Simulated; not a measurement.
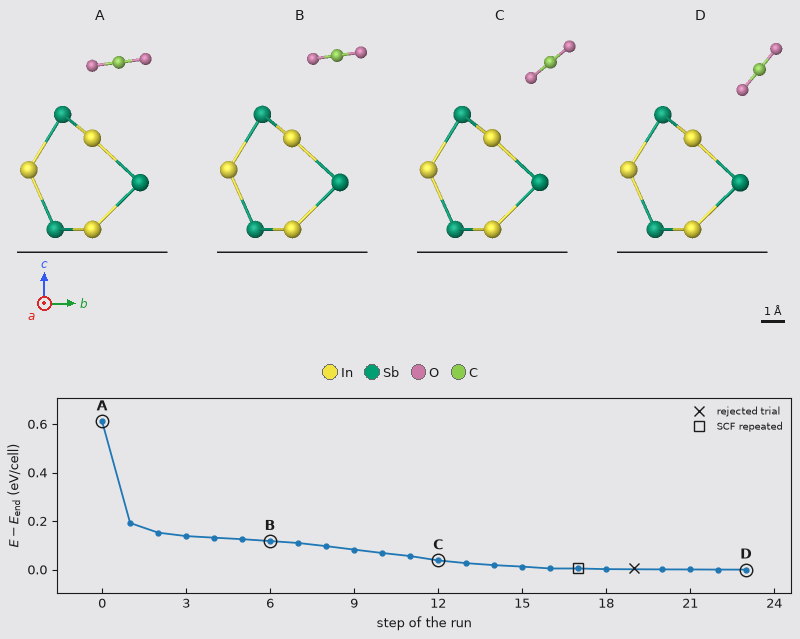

Frames of a constrained relaxation of a slab of composition In₆Sb₆CO₂ (cut from the F-43m phase), marked on the history of the run. A ball-and-stick model of the cell of the calculation, outlined in the plane, without the vacuum (origin shifted), seen along the a axis.

Case: 1 CO2 a cell, tilted, over a top In site. The slab is the (1 1 0) face of InSb with CO2 on it. 4 atoms are held fixed.

These are results of DFT PBE+D3(BJ), scalar-relativistic, plane waves, PAW, not measurements. Settings: plane-wave cutoff 420 eV; k-point mesh 2 × 3 × 1; occupations gaussian; smearing width 0.1 eV; no spin polarisation; dipole correction; atoms relaxed in a fixed cell; force threshold 0.04 eV/Å; at most 100 steps.

Describe the path.

Answer. An O atom moves most: 2.45 Å at 64° to the normal (−c side). By element the largest moves are O 2.45 Å, C 1.84 Å, In 0.03 Å, Sb 0.03 Å. The cell doesn't change. Some distances before and after: C–O 1.237 → 1.167 Å, In–Sb 2.867 → 2.858 Å, In–Sb 2.903 → 2.898 Å. After 21 accepted moves (23 points after the start) the energy has fallen by 0.611 eV per cell of the calculation. Largest force component left free by the constraints: 5.2 eV/Å at the start, 0.0021 eV/Å at the end. The line search rejected the trial step at point 19 of the run, counted from 0. 1 step only repeated the SCF at the same geometry. The forces were under the threshold at step 18 (counted from 0), but the run went on from there. The run took 6.3 min on 4 threads of Intel(R) Xeon(R) Platinum 8375C CPU @ 2.90GHz (Ice Lake) (shared host), peak memory 2.7 GiB. From step 0 to 6: an O atom moves most (0.97 Å), energy −0.493 eV per cell of the calculation. From step 6 to 12: an O atom moves most (1.15 Å), energy −79.8 meV per cell of the calculation. From step 12 to 23: O atoms move most (0.74 Å), energy −38.0 meV per cell of the calculation.

| step | E − E(0), meV/atom | largest force component, eV/Å | note |
| --- | --- | --- | --- |
| 0 | 0.00 | 5.1916 |  |
| 1 | -27.90 | 1.3080 |  |
| 2 | -30.55 | 0.4118 |  |
| 3 | -31.50 | 0.1064 |  |
| 4 | -31.94 | 0.1504 |  |
| 5 | -32.35 | 0.1237 |  |
| 6 | -32.86 | 0.2787 |  |
| 7 | -33.40 | 0.6196 |  |
| 8 | -34.26 | 0.5835 |  |
| 9 | -35.22 | 0.5391 |  |
| 10 | -36.15 | 0.5299 |  |
| 11 | -36.99 | 0.5638 |  |
| 12 | -38.18 | 0.1774 |  |
| 13 | -38.94 | 0.2269 |  |
| 14 | -39.49 | 0.4027 |  |
| 15 | -39.88 | 0.5216 |  |
| 16 | -40.40 | 0.0515 |  |
| 17 | -40.40 | 0.0521 | same geometry, SCF repeated |
| 18 | -40.58 | 0.0118 |  |
| 19 | -40.33 | 0.5815 | rejected |
| 20 | -40.65 | 0.0734 |  |
| 21 | -40.67 | 0.1700 |  |
| 22 | -40.70 | 0.0503 |  |
| 23 | -40.72 | 0.0021 |  |

Limits of the set-up: the periodic images lie only 6.5 Å apart, so the values are limited by the cell's size.
